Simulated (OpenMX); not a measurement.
## A series of single points on Sc

System: Sc (4 atoms in the cell).
Method: Kohn-Sham DFT of a periodic cell, PBE, OpenMX 2013 PBE set, no spin polarisation (OpenMX 3.8.5).

The 7 runs differ only in the geometry, by an even scaling of the cell at fixed fractional positions. The structure derives from a Materials Project entry.

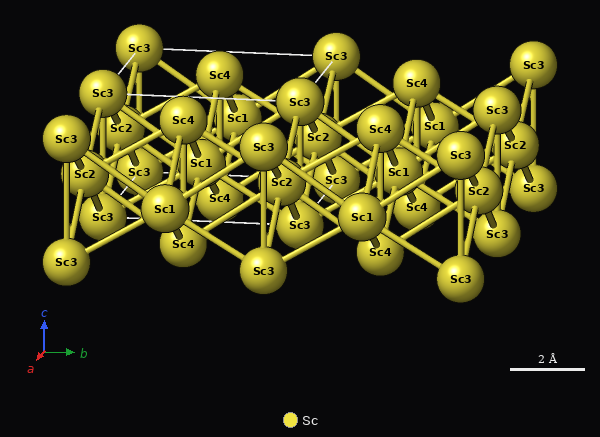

Figure 1. The structure of run 4 (ball-and-stick view of the cell of the calculation, repeated 2 × 2 × 1, seen slightly off an axis; atoms are numbered from 1 in the order of the input).

### Input of run 4
```
System.CurrrentDirectory             ./
System.Name                          Sc
DATA.PATH                            ./DFT_DATA13
level.of.stdout                      1
level.of.fileout                     0
Species.Number                       1
<Definition.of.Atomic.Species
  Sc  Sc7.0-s3p2d1           Sc_PBE13
Definition.of.Atomic.Species>

Atoms.Number                         4
Atoms.SpeciesAndCoordinates.Unit     FRAC
<Atoms.SpeciesAndCoordinates
    1  Sc    0.0000000000    0.5000000000    0.4673360000   5.500  5.500
    2  Sc    0.5000000000    0.0000000000    0.5326640000   5.500  5.500
    3  Sc    0.0000000000    0.0000000000    0.0000000000   5.500  5.500
    4  Sc    0.5000000000    0.5000000000    0.0000000000   5.500  5.500
Atoms.SpeciesAndCoordinates>

Atoms.UnitVectors.Unit               Ang
<Atoms.UnitVectors
     5.4226760000    0.0000000000    0.0000000000
     0.0000000000    5.4226760000    0.0000000000
     0.0000000000    0.0000000000    3.4352060000
Atoms.UnitVectors>

scf.XcType                           GGA-PBE
scf.SpinPolarization                 off
scf.ElectronicTemperature            580.226
scf.energycutoff                     350.0
scf.maxIter                          100
scf.EigenvalueSolver                 band
scf.Kgrid                            5 5 9
scf.Mixing.Type                      rmm-diisk
scf.Init.Mixing.Weight               0.05
scf.Min.Mixing.Weight                0.001
scf.Max.Mixing.Weight                0.3
scf.Mixing.History                   25
scf.Mixing.StartPulay                8
scf.criterion                        1.0e-8
scf.stress.tensor                    on
MD.Type                              nomd
```

Command:
```bash
openmx Sc.dat -nt 1 > Sc.std
```

Lattice vectors (Å) and fractional positions of run 4:
```
   5.422676    0.000000    0.000000
   0.000000    5.422676    0.000000
   0.000000    0.000000    3.435206
Sc  0.000000  0.500000  0.467336
Sc  0.500000  0.000000  0.532664
Sc  0.000000  0.000000  0.000000
Sc  0.500000  0.500000  0.000000
```

Run 5 has the same physical settings and fractional positions; its lattice vectors (Å) are:
```
   5.458589    0.000000    0.000000
   0.000000    5.458589    0.000000
   0.000000    0.000000    3.457956
```

### Results, with one run withheld

| run | volume per atom (Å³) | free energy per atom, from the lowest run given (meV) |
| --- | --- | --- |
| 1 | 23.738 | 11.00 |
| 2 | 24.243 | 3.47 |
| 3 | 24.748 | 0.00 |
| 4 | 25.253 | 0.28 |
| 5 | 25.758 | ? |
| 6 | 26.264 | 10.58 |
| 7 | 26.769 | 20.23 |

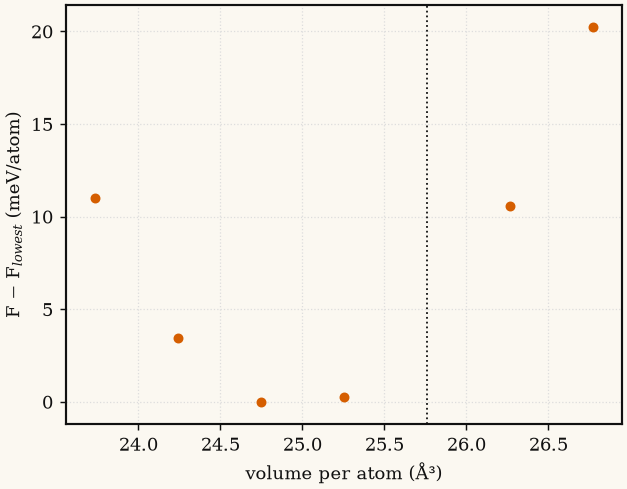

Figure 2. Free energy per atom of the runs given; the dotted line marks run 5.

Fit the runs given and predict run 5.

A cubic polynomial in V^(−2/3) (the Birch–Murnaghan form), fitted to the 6 runs given, misses them by at most 0.04 meV per atom. With x = V^(−2/3) − 0.11655 Å⁻², it reads F = −0.13378 − 738.19 x + 7.1818e+05 x² − 2.2963e+06 x³ (meV per atom). At run 5 it gives 3.86 meV per atom, and the run itself gives 3.84. The fit has its minimum at 24.967 Å³ per atom, where V d²F/dV² gives 55.9 GPa. Cell shape and fractional positions are held, so this is the stiffness under even scaling; the relaxed bulk modulus wasn't computed.

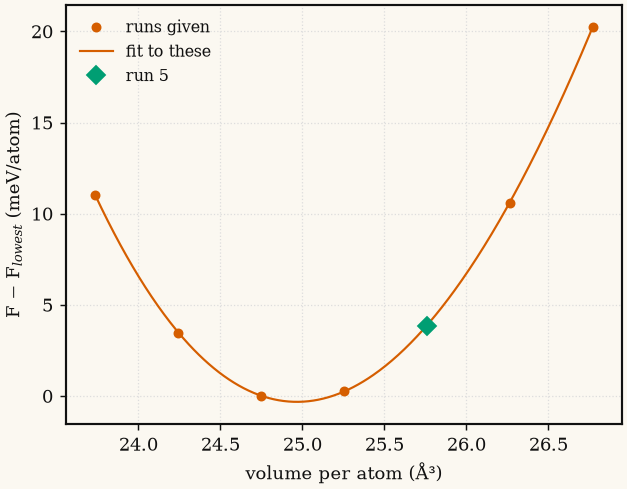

Figure 3. The fit and the withheld run.

### Some lines of the output (run 5)
```
[...]
  Cell_Volume =    695.307281891491 (Bohr^3)
        Total energy (Hartree) at MD = 1
   kloop=0
   kloop=1
   kloop=112
```

Notes: With a small basis of atomic orbitals these values can differ much from converged plane-wave results.

Run times: 7 timed runs behind this (PBE single point; inputs of 4 atoms) took 1.8 to 2.1 min of wall time each (median 1.9 min), on one thread of Arm Neoverse N1. The hosts were shared with other jobs.
